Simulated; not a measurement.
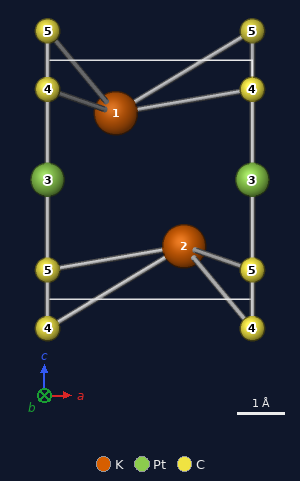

A scan of a crystal of K₂PtC₂ (P-3m1): the cell is strained along z alone, with the atoms kept at their fractional coordinates. x, y and z are the Cartesian axes of the input. The picture shows the reference cell. Style: ball-and-stick. Shown: the cell of the calculation, repeated 1 × 2 × 1 with one cell outlined, along the b axis.

Theory: DFT LDA, scalar-relativistic, plane waves, PAW. Set-up: plane-wave cutoff 420 eV; k-point mesh 6 × 6 × 6; occupations gaussian; smearing width 0.05 eV; no spin polarisation. Energies (free energies at the smearing named) are counted from the cell as listed in its source, which wasn't relaxed.

```
CELL_PARAMETERS angstrom
5.13834 0.00000 0.00000
-2.56917 4.44993 0.00000
0.00000 0.00000 5.19454
ATOMIC_POSITIONS crystal
K 0.33333 0.66667 0.77824
K 0.66667 0.33333 0.22176
Pt 0.00000 0.00000 0.50000
C 0.00000 0.00000 0.87789
C 0.00000 0.00000 0.12211
```

Predict the energy profile (the strain: −0.0200, −0.0150, −0.0100, −0.0050, 0.0000, 0.0050, 0.0100, 0.0150, 0.0175, 0.0200).

Answer.
| strain | E − E(ref) (meV/atom) |
| --- | --- |
| −0.0200 | 4.0 |
| −0.0150 | 0.4 |
| −0.0100 | −1.4 |
| −0.0050 | −1.5 |
| 0.0000 | 0.0 |
| 0.0050 | 3.0 |
| 0.0100 | 7.6 |
| 0.0150 | 13.5 |
| 0.0175 | 17.0 |
| 0.0200 | 20.8 |

Of the computed points the lowest is at the strain −0.005, −1.5 meV/atom. The unrelaxed reference is under a pressure of −2.4 GPa, which tilts the curve. The distortion keeps the space group P-3m1. At the strain −0.02 the cell of the drawing goes c 5.195 → 5.091 Å.

Run times: 10 of the runs behind this (LDA single point; inputs of 5 atoms) needed 4.7 to 5.3 s of wall time each (median 4.8 s), on one thread (processor not recorded). The program was a development build.
